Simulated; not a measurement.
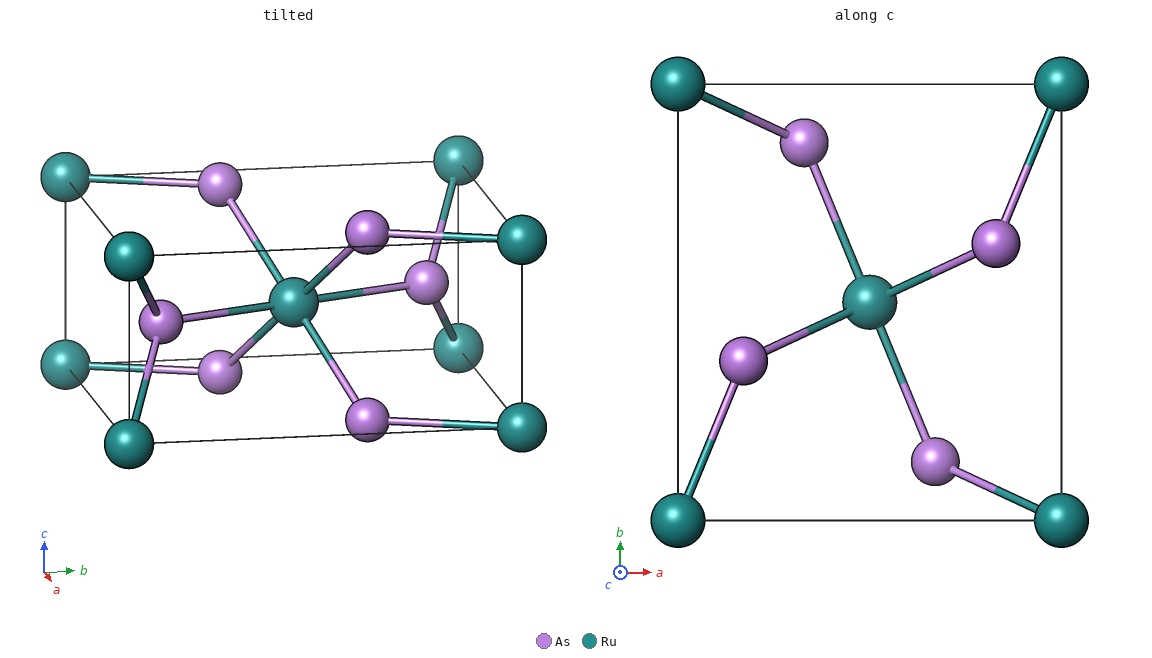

View slightly off an axis and along the c axis, drawn as a ball-and-stick model. The frame is the conventional unit cell; atoms at its boundary are shown with their periodic copies. Cell: a = 5.48 Å, b = 6.24 Å, c = 3.01 Å, α = 90.00°, β = 90.00°, γ = 90.00°.

The model was built from a structure as deposited in the Crystallography Open Database. Earlier steps of the study may have refined or changed the cell and positions. It was run through an electronic-structure code as a DFT input.

Describe the arrangement of the atoms.

The stoichiometry is As₂Ru. Its lattice is primitive orthorhombic, its space group Pnnm (No. 58). Cell content 4 As, 2 Ru; Z = 2. Each As atom has three Ru and one As (about 2.5 Å to Ru, 2.5 Å to As) around it. Ru bonds to six As in a distorted octahedral arrangement at about 2.5 Å. Not all metal-metal contacts are counted. The bonds build a three-dimensional framework.

Calculation details: DFT PBE, scalar-relativistic, plane waves, PAW; 420 eV cutoff, Brillouin-zone sampling on an 8×6×12 mesh, Gaussian smearing of 0.02 eV, no spin polarisation.

How large a gap does the method give, if there is one?

A semiconductor at this level, with a gap of 0.45 eV, indirect.

What charge does Bader's analysis assign to each element?

As +0.01 e; Ru -0.01 e.

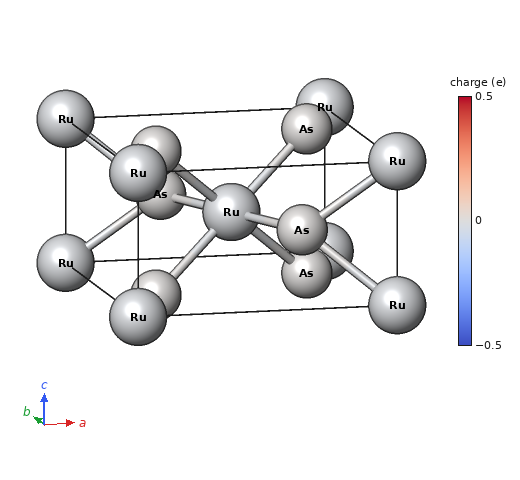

The atoms coloured by those charges. The run's cell of 6 atoms is drawn.

Can this geometry be taken as optimised?

Yes. All forces vanish to within 0.01 eV/Å. The pressure is 0.0 GPa, close to zero.

Run time: the PBE single point behind this (6 atoms in its input) took 4.3 min on one thread (processor not recorded). Command: `dft run input.yaml --threads 1 --pin off --max-ram 2560MiB --backend cpu --events-out ev --progress --plain --runs-dir out`. The program was a development build.
